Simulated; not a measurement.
**Run report: LuCuS$_{2}$, density-of-states calculation (part 1 of 2)**

The run: density-of-states calculation of LuCuS$_{2}$ (P3m1, 4 atoms in the cell). Method and program: DFT HISS, scalar-relativistic, plane waves, PAW, no spin polarisation.

The structure derives from a Materials Project entry. Figures and captions count atoms from 1; the log counts them from 0 in places.

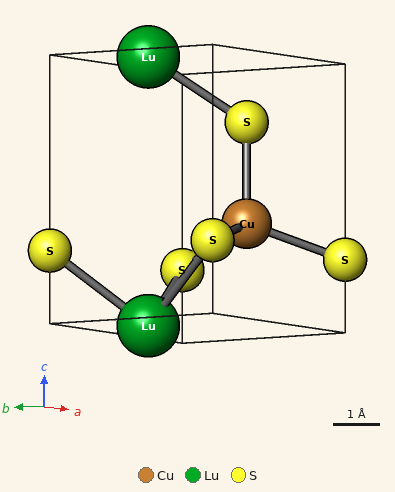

*The input geometry (ball-and-stick view of the cell of the calculation, seen at an oblique angle).*

Near neighbours in the crystal (not all of them lie inside the picture): Cu has 4 S at 2.28 to 2.34 Å; Lu has 6 S at 2.62 to 2.74 Å; S has 1 Cu at 2.28 Å and 3 Lu at 2.62 Å; S has 3 Cu at 2.34 Å and 3 Lu at 2.74 Å.

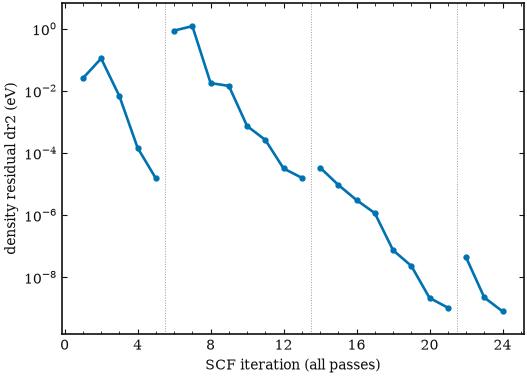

*Convergence of the self-consistent field: density residual dr2 against the SCF iteration. The run starts with a semilocal functional; after that each stretch between dotted lines is one SCF of the hybrid functional between two exact rebuilds of the exchange operator by the outer loop. Early passes are stopped at a loose threshold.*

The passes take 5, 8, 8 and 3 iterations.

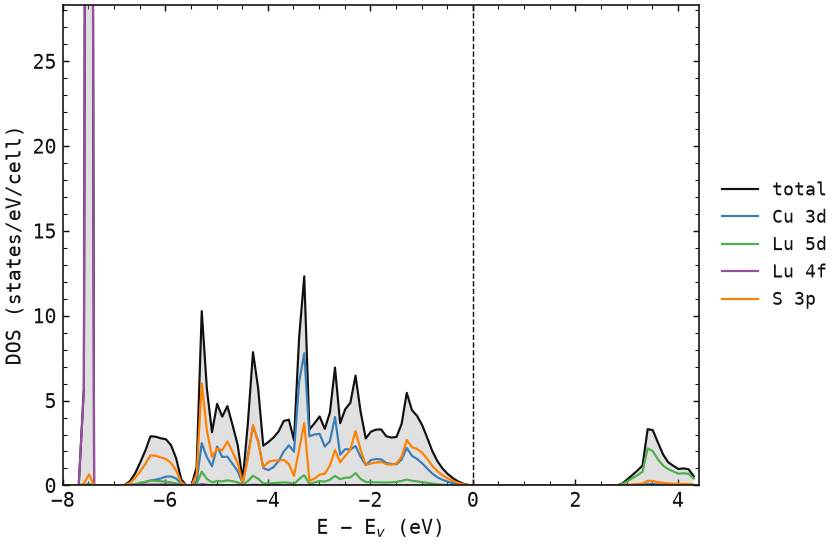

*Density of states (projected on Löwdin-orthogonalised atomic shells), with energies from the valence-band top.*

There is a gap of 2.82 eV on the k-point mesh.

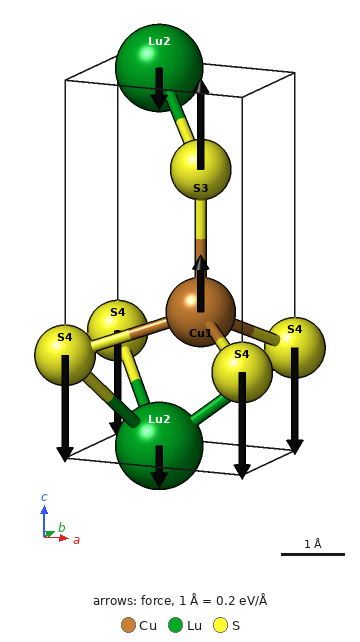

*Forces on the atoms as black arrows (ball-and-stick view of the cell of the calculation, seen slightly off an axis; atoms are numbered from 1 in the order of the input).*

The largest act on S4 (0.34 eV/Å); S3 (0.29 eV/Å); Cu1 (0.19 eV/Å); Lu2 (0.14 eV/Å). The geometry is not a stationary point of this energy.

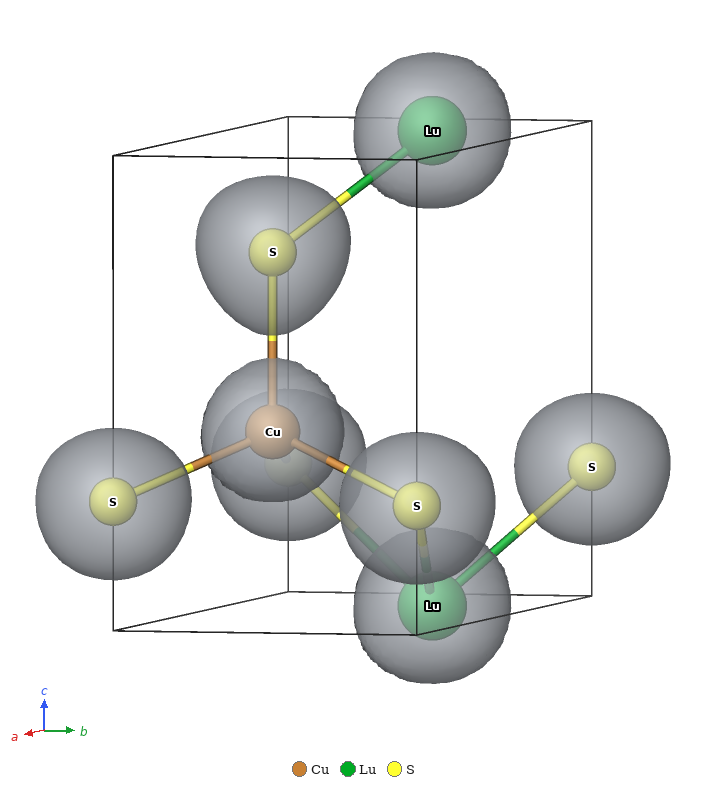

*Isosurface of the valence charge density (pseudo) at 0.6 e/Å³ (grey), seen at an oblique angle. Sticks mark near contacts. The outline is the cell set on symmetry axes.*

At this value the density breaks into separate islands; it holds about 80 % of the electrons treated as valence (semicore included). It is pinched off along the Cu–S (2.28 Å), Lu–S (2.62 Å), Cu–S (2.34 Å) and Lu–S (2.74 Å) contacts. On the grid the lowest density along these lines, outside the cores, is 0.47 e/Å³ (Cu–S, 2.28 Å), 0.37 e/Å³ (Lu–S, 2.62 Å), 0.45 e/Å³ (Cu–S, 2.34 Å) and 0.27 e/Å³ (Lu–S, 2.74 Å). In a PAW calculation such maps are meaningful between the atoms, not at the nuclei.

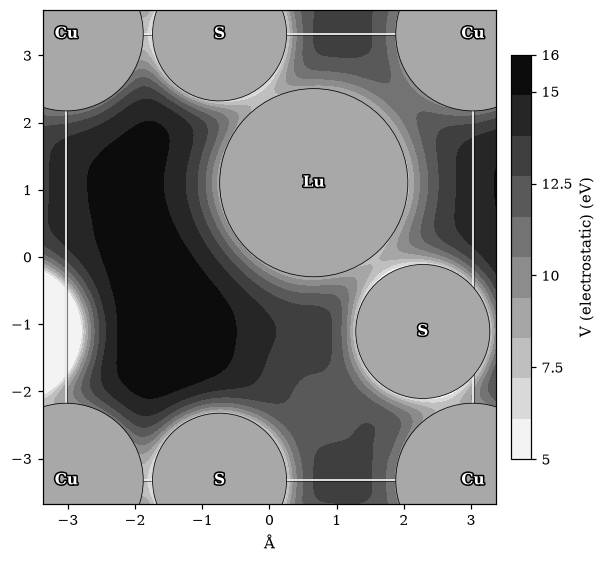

*Electrostatic potential (local pseudopotential plus Hartree) felt by an electron on the (110) plane of the conventional cell. Grey discs, where drawn, cover atomic cores.*

Atoms in the plane: Cu, Lu and S. Outside the cores the potential energy rises away from the atoms and is highest about 2.2 Å from the nearest atoms; outside the discs it spans about 11 eV, and its zero is arbitrary.

The input and output of the run follow.

**Input file**
```yaml
crystal:
  lattice:
    - [3.8349147918, -1.0e-10, 0.0]
    - [-1.9174573958, 3.3211336311, 0.0]
    - [0.0, 0.0, 6.0501177622]
  atoms:
    - { symbol: Cu, position: [0.6666666667, 0.3333333333, 0.3949888466] }
    - { symbol: Lu, position: [0.3333333333, 0.6666666667, 0.003837507] }
    - { symbol: S, position: [0.6666666667, 0.3333333333, 0.7721563119] }
    - { symbol: S, position: [0.0, 0.0, 0.2720173345] }
basis:
  ecutwfc: 420
  ecutrho_ratio: 4
kpoints:
  mp_grid: { grid: [4, 4, 2] }
hamiltonian:
  xc: hiss
scf:
  occupations: { method: gaussian, width: 0.05 }
  n_extra_bands: 13
  exx: { singularity: none }
output:
  forces: true
  stress: true
  eigenvalues: true
  populations: true
  hubbard: { sites: [{ species: Lu, l: f }] }
  dos: { projected: true, de: 0.02 }
  write_density: true
  write_potential: true
  elf: true
  volumetric_format: npy
```

Run as:
```bash
dft run input.yaml --threads 4 --pin off --max-ram 6144MiB --backend cpu --events-out ev --progress --plain --runs-dir out
```

**Output**
```
Warning: output.stress: scf.convergence.dr2_threshold = 1e-7 eV (the SCF's general default) is looser than the 4e-10 eV advised for a printed stress (1e-10 eV for each atom of the cell: 4). What an SCF threshold leaves in a stress goes as its square root, and in the free energy as the threshold itself, and one threshold admits the most on a small cell: of the crystals measured, under no hybrid functional and no lock of the moments, on runs that ended without the residual-converged pass, on stresses that held no estimate of that error, the worst erred by over 100 MPa in a component at 1e-7 eV an atom and by under 5 at 1e-10. Set scf.convergence.dr2_threshold to 4e-10 eV or tighter. The threshold is an SCF's pass mark: one that does not reach it within its budget of iterations ends unconverged, or closes short of it on a stop that the run arms, and scf.convergence.dr2_threshold's page says what that costs each kind of run
Warning: output.stress: scf.exx.energy_threshold = 1e-6 eV is looser than the 4e-8 eV advised for a stress under a hybrid functional (1e-8 eV for each atom of the cell: 4). Every SCF of the exchange loop can meet its threshold on dr2 while the loop round them stops early: no threshold on dr2 bounds what that leaves in the stress. Set scf.exx.energy_threshold to 4e-8 eV or tighter. The threshold is the loop's pass mark: a loop that does not reach it within its budget of cycles ends unconverged, and scf.exx.energy_threshold's page has the law
Lu: projections on atomic orbitals take those of the free atom [Kr 4d10] 4f14 5s2 5p6 5d1 6s2, of charge +0.00 (hamiltonian.pseudopotentials.projection_atoms); the dataset's partial waves leave at most 5.1e-5 of an orbital's norm unspanned inside its sphere
scf.n_extra_bands = 13 over 28 filled bands (N_el = 56.0): the run solves 41 bands
Engine: dft, x86_64-unknown-linux-gnu
Pseudopotentials: kind: paw
Pseudopotential: Cu, paw, valence charge 19, recommended cutoff 420 eV (normal), Cu.paw
Pseudopotential: Lu, paw, valence charge 25, recommended cutoff 420 eV (normal), Lu.paw
Pseudopotential: S, paw, valence charge 6, recommended cutoff 420 eV (normal), S.paw
Functional definition: HISS
  parameter a = 0.6
  parameter omega_sr = 0.84/bohr
  parameter omega_lr = 0.20/bohr
  exchange = wpbe_x - a*(pbe_x_sr(omega_lr) - pbe_x_sr(omega_sr)) + a*(exact_x_sr(omega_lr) - exact_x_sr(omega_sr))
  correlation = pbe_c
Crystal: 4 atoms, lattice volume = 77.056 Å³
Basis set: ecut = 420 eV, 1497 PW (Γ), exchange–correlation on 54×54×90 points (8 copies of the dense FFT grid, shifted against one another)
Bands: 41, of which v1, the nominal top of the filled ones, is band 28 counted from 1 (27 counted from 0)
Symmetry: 6 space group operations
Space group: P3m1 (ITA 156), of the structure as read, at distance tolerance 4.3e-5 Å
k-points: 8 of 32 (time reversal used)
Non-local potential: Cu, projectors of the file, l = 0: 3, l = 1: 2, l = 2: 3, l = 3: 1
Non-local potential: Lu, projectors of the file, l = 0: 3, l = 1: 2, l = 2: 2, l = 3: 3
Non-local potential: S, projectors of the file, l = 0: 2, l = 1: 2, l = 2: 2
PAW form: soft (Blöchl's): semilocal exchange-correlation on the pseudo side does not see the compensation charge
PAW frozen core: Cu, regenerated for the run's functional, and the local potential with it (the file was generated under x = pbe(κ = 0.804, μ = 0.2195149727645171), c = pbe(β = 0.06672455060314922))
PAW frozen core: Lu, regenerated for the run's functional, and the local potential with it (the file was generated under x = pbe(κ = 0.804, μ = 0.2195149727645171), c = pbe(β = 0.06672455060314922))
PAW frozen core: S, regenerated for the run's functional, and the local potential with it (the file was generated under x = pbe(κ = 0.804, μ = 0.2195149727645171), c = pbe(β = 0.06672455060314922))
PAW one-centre angular grid: Cu, 590 points (default); XC on 64 Gauss nodes
PAW one-centre angular grid: Lu, 590 points (default); XC on 96 Gauss nodes
PAW one-centre angular grid: S, 110 points (default); XC on 64 Gauss nodes
Initial density: superposition of atomic densities (neutral atoms: chi_scale 0, normalization atom), corrected by the library's trained network
Initial wavefunctions: pseudopotential atomic-orbital guess
Functional: x = wpbeh, c = pbe(β = 0.06672455060314922), warm-up for x = wpbeh + 0.6 (exact − pbe) at middle range (ω = 1.5873699446856468 to 0.37794522492515403 Å⁻¹), c = pbe(β = 0.06672455060314922)
SCF iter   1: F=—  HF=-23159.651320 eV  |F-HF|=—  |Δ(HF+E_count)|=         —  Δρ=7.30e-3  dr2=2.53e-2  ethr=1.77e-3  ⟨swp⟩=12.5  Hψ=1566  notcnv=0
preconditioner: auto → none  [insulator: Δε(μ)=1.292 eV  Ē_g=14.035 eV  σ=0.050 eV  W_gap=1.00  n_scr=22 (ndim 8)  ℏωp=28.7 eV  f_vac=0.063  D(μ)=0.00/eV (n_scr^D=0)]
SCF iter   2: F=—  HF=-23159.666234 eV  |F-HF|=—  |Δ(HF+E_count)|=   1.49e-2  Δρ=1.38e-2  dr2=1.10e-1  ethr=4.51e-5  ⟨swp⟩=5.0  Hψ=1032  notcnv=0  defer=6
SCF iter   3: F=—  HF=-23159.646093 eV  |F-HF|=—  |Δ(HF+E_count)|=   2.01e-2  Δρ=3.07e-3  dr2=6.74e-3  ethr=4.51e-5  ⟨swp⟩=4.2  Hψ=820  notcnv=0  defer=2
iter 4 solved again at ethr=3.04e-7 eV; its pass at ethr=1.20e-5 eV (dr2=1.70e-4 eV) is discarded
SCF iter   4: F=—  HF=-23159.644988 eV  |F-HF|=—  |Δ(HF+E_count)|=   1.11e-3  Δρ=4.53e-4  dr2=1.45e-4  ethr=3.04e-7  ⟨swp⟩=4.0  Hψ=1351  notcnv=0
eigensolver tolerance schedule: the retry pair's looser diagonalisation over-reported the residual by 0.18 of it (diagonalisation noise at 0.18 of the residual, at the tolerance the schedule requests for it); recorded, not acted on — ethr = c·dr2/N_el stays at c = 1.0e-1
SCF iter   5: F=-23159.644893 eV  HF=-23159.644900 eV  |F-HF|=7.33e-6  |Δ(HF+E_count)|=   8.84e-5  Δρ=1.82e-4  dr2=1.51e-5  ethr=2.58e-7  ⟨swp⟩=3.0  Hψ=634  notcnv=0
SCF 1 stopped early in 5 iterations: F = -23159.644893 eV  dr2 = 1.51e-5
  greatest PAW one-centre occupation: 1.000 electrons in one spin orbital (limit 2), on the Cu atom at site 0 (counted from 0), in its partial waves of l = 0
Initial density: handed on by an earlier stage of this run
Initial wavefunctions: those handed on with the density
Functional: x = wpbeh + 0.6 (exact − pbe) at middle range (ω = 1.5873699446856468 to 0.37794522492515403 Å⁻¹), c = pbe(β = 0.06672455060314922)
Exchange kernel: α = 0.0000 at short range, 0.6000 at middle range (ω = 1.5874, 0.3779 Å⁻¹), several ranges, finite q→0 limit: no correction, no radius, q-mesh 4×4×2, nearest image of the exchange supercell L = 12.10 Å, pair-density grid 18×18×30, without the augmentation charges, whose exchange is taken in its separable form by FFT convolution over the k-point mesh (sized by the pseudopotential files, 24×24×45 at the most), smooth part of the exact exchange by density-matrix convolution
Frozen-core exchange: fock
```

Cost: the HISS single point behind this (4 atoms in its input) took 13 s of wall time on 4 threads of Intel Xeon 6975P-C (Granite Rapids), with a peak memory of 1.3 GiB. The host was shared, so the time is rough. The program was a development build.
